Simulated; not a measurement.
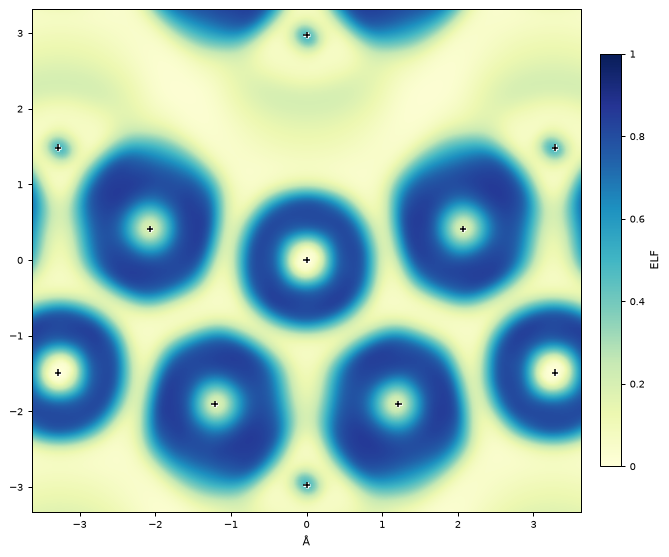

The ELF on a plane through atoms (crosses mark nuclei in the plane).

The calculation used DFT PBEsol, scalar-relativistic, plane waves, PAW.

Candidates:
A. La2C3, a = 8.70 Å, b = 8.70 Å, c = 8.70 Å, α = 90.00°, β = 90.00°, γ = 90.00°. Space group I-43d.
B. ZrSiO4, a = 6.56 Å, b = 6.56 Å, c = 5.95 Å, α = 90.00°, β = 90.00°, γ = 90.00°. Space group I4₁/amd; computed pressure about 5 GPa in this cell.
C. ZnSiN2, a = 5.24 Å, b = 6.23 Å, c = 5.02 Å, α = 90.00°, β = 90.00°, γ = 90.00°. Space group Pna2₁; a generated structure, not necessarily the stable one.

Which candidate gave the map?

Candidate B: ZrSiO4 on the (100) plane of the conventional cell, which holds Zr, Si and O. Si–O (1.62 Å): the ELF peaks at about 0.85 between the atoms (a short, strongly polar bond). Zr–O (2.11 Å): the ELF peaks at about 0.85 in the valence shell of O, 0.6 Å from its nucleus, and drops to about 0.20 between the two atoms; no shared electron pair shows on this line.

Timing: 3 timed runs behind this (inputs of 12 to 20 atoms) took 6.7 to 81 s of wall time each, on 4 to 8 threads of various AMD EPYC and Arm Neoverse processors. The hosts were shared, and the program was a development build.
